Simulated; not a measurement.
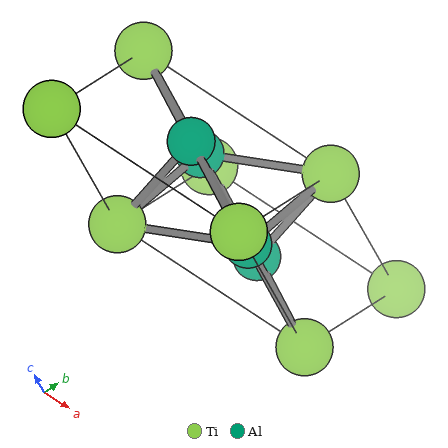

System: a slab cut from TiAl₃ (slab content Ti₆Al₁₈), space group I4/mmm (No. 139). The picture shows the bulk cell.

The given structure:
```
CELL_PARAMETERS angstrom
-1.91200 1.91200 4.28190
1.91200 -1.91200 4.28190
1.91200 1.91200 -4.28190
ATOMIC_POSITIONS crystal
Ti 0.00000 0.00000 0.00000
Al 0.50000 0.50000 0.00000
Al 0.75000 0.25000 0.50000
Al 0.25000 0.75000 0.50000
```

Calculation: spacing and rumpling of the atomic planes of a slab cut from the relaxed bulk cell along the Miller plane (conventional indices), bottom to top, after all atoms relax, plane waves with PAW datasets, Γ-centred k mesh. Level: r2SCAN, no spin polarisation.

space group in which the indices count 139; Miller index h 1; Miller index k 0; Miller index l 0; top plane TiAl3; bottom plane TiAl3; planes 6; surface cell (1, 1); slab thickness as cut 9.56 Å; vacuum 15 Å; surface area 32.75 Å²; surface a 3.824 Å; surface b 8.564 Å; surface angle 90 °; slab atoms 24; wave cutoff 500 eV; k mesh 9×4×1; occupations Gaussian; smearing width 0.1 eV; boundary dipole corrected.

What does the calculation give for the spacing change of each pair of planes? The cases: 1–2; 2–3; 3–4; 4–5; 5–6.

The least value, −0.009 Å, is that of 1–2 and 5–6, and the largest, 0.015 Å, that of 2–3 and 4–5. In rising order: 1–2 (−0.009), 5–6 (−0.009), 3–4 (0.005), 2–3 (0.015), 4–5 (0.015), in Å. The spacing to next, in Å, is 1.903 for 1–2, 1.927 for 2–3, 1.917 for 3–4, 1.927 for 4–5 and 1.903 for 5–6.

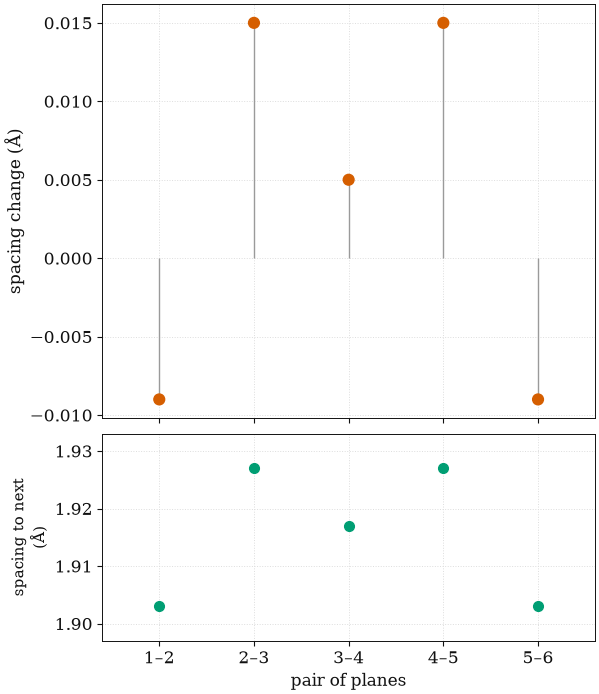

Caveats: coarse k mesh; k mesh lowers the symmetry; xc potential rough in thin density.

Wall time of the runs: r2SCAN single point (2 runs, 4 to 24 atoms), 42 s to 4.2 min each on 2 threads of Intel Xeon at 2.5 GHz (Skylake/Cascade Lake); r2SCAN cell relaxation (4 atoms), 2.6 min on one thread of Arm Neoverse V1; r2SCAN relaxation (24 atoms), 18 min on 2 threads of Intel Xeon at 2.5 GHz (Skylake/Cascade Lake). Each time covers all that its run computed. The hosts were shared, so the times are rough. The program was a development build.
